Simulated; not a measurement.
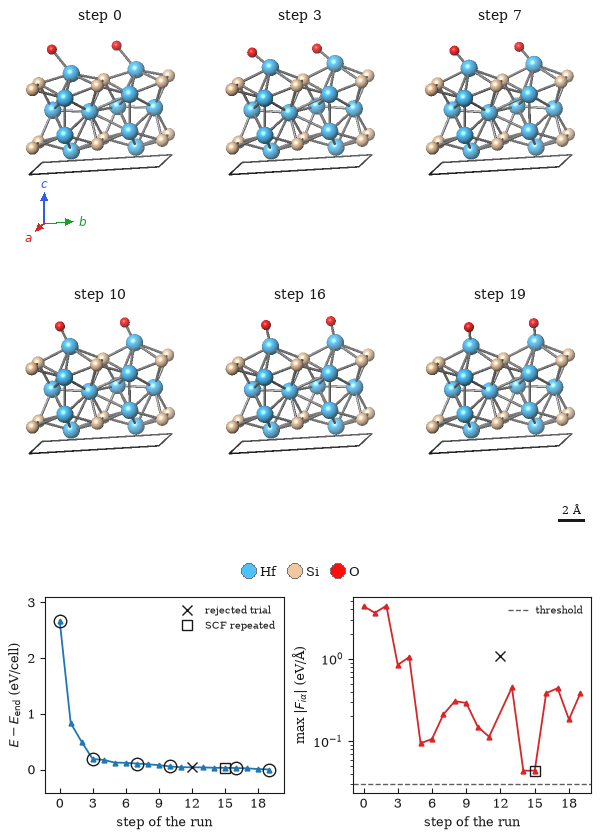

Frames of a constrained relaxation of a slab of composition Hf6Si4O (cut from the I4/mcm phase), marked on the history of the run. Style: ball-and-stick. Shown: the 1 × 2 repeat of the cell, outlined in the plane, without the vacuum, slightly off an axis.

Case: O put at a hollow Si-Si-Hf site. The slab is the (1 1 0) face of Hf2Si with O on it. 4 atoms are held fixed.

The calculation used DFT PBE, scalar-relativistic, plane waves, PAW. (plane-wave cutoff 420 eV; k-point mesh 7 × 6 × 1; occupations gaussian; smearing width 0.1 eV; no spin polarisation; dipole correction; atoms relaxed in a fixed cell; force threshold 0.03 eV/Å; at most 70 steps)

### What happens along the run?

The run was cut off at its time limit before the relaxation converged, so the last structure is only a point on the way. After 17 accepted moves (19 points after the start) the energy has fallen by 2.675 eV per cell of the calculation. The largest force component left free by the constraints goes from 4.4 to 0.38 eV/Å. The line search rejected the trial step at point 12 of the run, counted from 0. 1 step only repeated the SCF at the same geometry. The O atom moves most: 1.64 Å at 80° to the normal (+c side). By element the largest moves are O 1.64 Å, Hf 0.50 Å, Si 0.03 Å. The cell doesn't change. Near-neighbour distances that change, for instance: Hf–O 2.422 → 1.774 Å, Hf–Hf 3.315 → 3.818 Å, Hf–Hf 3.315 → 3.793 Å, Hf–Hf 2.988 → 3.287 Å. From step 0 to 3: a Hf atom moves most (0.49 Å), energy −2.487 eV per cell of the calculation. From step 3 to 7: the O atom moves most (0.27 Å), energy −81.1 meV per cell of the calculation. From step 7 to 10: the O atom moves most (0.53 Å), energy −50.6 meV per cell of the calculation. From step 10 to 16: the O atom moves most (0.53 Å), energy −29.4 meV per cell of the calculation. From step 16 to 19: the O atom moves most (0.55 Å), energy −26.4 meV per cell of the calculation.

```json
{"step": "0", "E − E(0), meV/atom": "0.00", "largest force component, eV/Å": "4.3530", "note": ""}
{"step": "1", "E − E(0), meV/atom": "-167.37", "largest force component, eV/Å": "3.6142", "note": ""}
{"step": "2", "E − E(0), meV/atom": "-198.17", "largest force component, eV/Å": "4.4142", "note": ""}
{"step": "3", "E − E(0), meV/atom": "-226.09", "largest force component, eV/Å": "0.8442", "note": ""}
{"step": "4", "E − E(0), meV/atom": "-227.46", "largest force component, eV/Å": "1.0494", "note": ""}
{"step": "5", "E − E(0), meV/atom": "-231.90", "largest force component, eV/Å": "0.0944", "note": ""}
{"step": "6", "E − E(0), meV/atom": "-232.19", "largest force component, eV/Å": "0.1069", "note": ""}
{"step": "7", "E − E(0), meV/atom": "-233.46", "largest force component, eV/Å": "0.2118", "note": ""}
{"step": "8", "E − E(0), meV/atom": "-234.49", "largest force component, eV/Å": "0.3067", "note": ""}
{"step": "9", "E − E(0), meV/atom": "-236.09", "largest force component, eV/Å": "0.2919", "note": ""}
{"step": "10", "E − E(0), meV/atom": "-238.06", "largest force component, eV/Å": "0.1507", "note": ""}
{"step": "11", "E − E(0), meV/atom": "-239.40", "largest force component, eV/Å": "0.1135", "note": ""}
{"step": "12", "E − E(0), meV/atom": "-238.76", "largest force component, eV/Å": "1.0688", "note": "rejected"}
{"step": "13", "E − E(0), meV/atom": "-239.70", "largest force component, eV/Å": "0.4501", "note": ""}
{"step": "14", "E − E(0), meV/atom": "-240.34", "largest force component, eV/Å": "0.0439", "note": ""}
{"step": "15", "E − E(0), meV/atom": "-240.34", "largest force component, eV/Å": "0.0441", "note": "same geometry, SCF repeated"}
{"step": "16", "E − E(0), meV/atom": "-240.73", "largest force component, eV/Å": "0.3825", "note": ""}
{"step": "17", "E − E(0), meV/atom": "-241.23", "largest force component, eV/Å": "0.4411", "note": ""}
{"step": "18", "E − E(0), meV/atom": "-242.36", "largest force component, eV/Å": "0.1839", "note": ""}
{"step": "19", "E − E(0), meV/atom": "-243.14", "largest force component, eV/Å": "0.3847", "note": ""}
```

Limits of the set-up: the periodic images lie only 5.2 Å apart, so the values are limited by the cell's size.

Timing: the PBE relaxation behind this (11 atoms in its input) was stopped at its time limit after 42 min of wall time on one thread of Intel Xeon 6975P-C (Granite Rapids), with a peak memory of 1.6 GiB. Command: `dft run input.yaml --threads 1 --pin off --max-ram 2560MiB --backend cpu --events-out ev --progress --plain --runs-dir out`. The host was shared, so the time is rough. The program was a development build.
